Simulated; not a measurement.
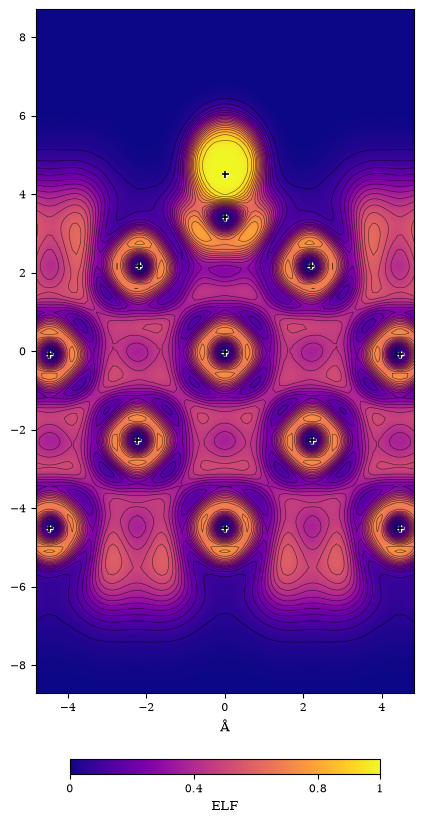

The ELF on a plane through atoms (crosses mark nuclei in the plane).

Level of theory: DFT PBE+D3(BJ), scalar-relativistic, plane waves, PAW.

Candidates:
A. HW₁₆C (slab), a = 5.47 Å, b = 5.47 Å, c = 26.80 Å, α = 90.00°, β = 90.00°, γ = 109.47°. Relaxed with some atoms held in place (force components of up to 0.6 eV/Å remain on those); computed without spin polarisation.
B. HfS₂, a = 3.61 Å, b = 3.61 Å, c = 5.77 Å, α = 90.00°, β = 90.00°, γ = 120.00°. Space group P-3m1; a structure from a database of computed crystals, not necessarily the ambient phase.

Q: Which candidate gave the map?

A: Candidate A: HW₁₆C on the (110) plane of the calculation cell, a cut from vacuum to vacuum, which holds W, C and H. C–H (1.10 Å): the ELF climbs to about 1 towards the hydrogen, as it does in any bond to H (an ordinary covalent bond to hydrogen).

Wall times: PBE+D3(BJ) cell relaxation (3 atoms), 49 s on one thread of Arm Neoverse V2; PBE+D3(BJ) relaxation (18 atoms), 3.3 min on 4 threads of Intel Xeon 6975P-C (Granite Rapids). This isn't a like-for-like benchmark. The hosts were shared, and the program was a development build.
